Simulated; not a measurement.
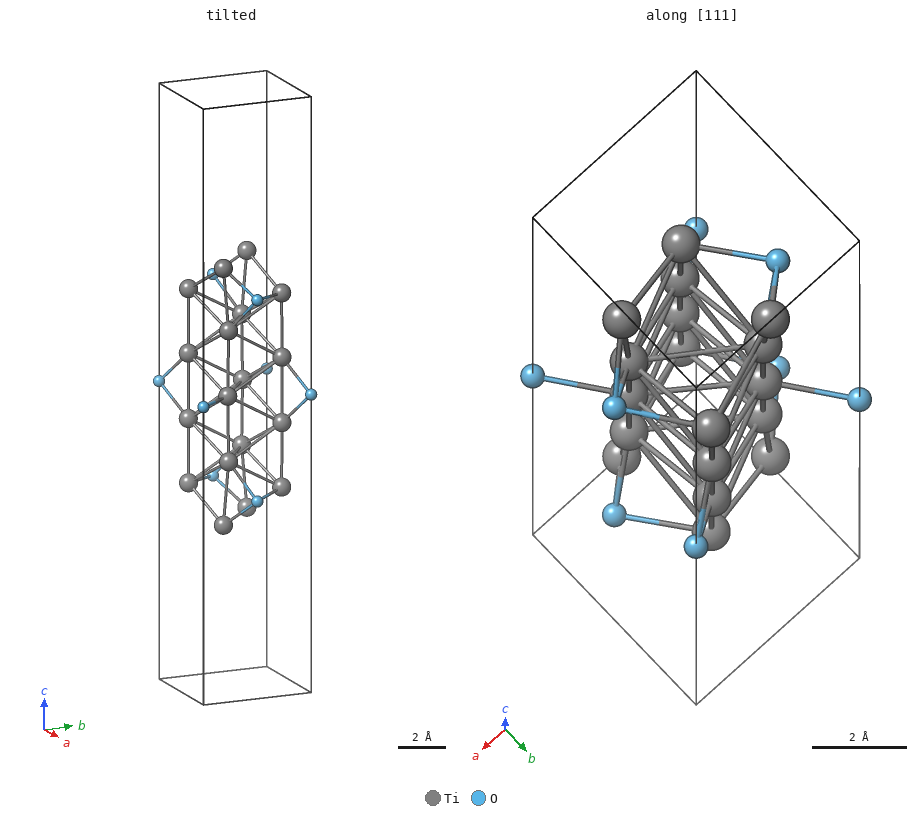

An orthographic ball-and-stick view of the structure, slightly off an axis and along [111]. The parallelepiped is the simulation cell.

- The formula is Ti$_{6}$O.
- The cell has 21 atoms, namely 18 Ti, 3 O.
- The numbers of neighbours within bonding distance are Ti 5 to 13 (mean 10.8) and O 6. Not all metal-metal contacts are counted.

The cell started as a structure as deposited in the Crystallography Open Database, from which, or from its relaxed cell, a slab was cut. The atoms were relaxed in a fixed cell with DFT PBE, scalar-relativistic, plane waves, PAW.

Time and hardware: the PBE relaxation behind this needed 4.3 min (wall time) on 4 threads of Intel Xeon 6975P-C (Granite Rapids). Shared host; development build.
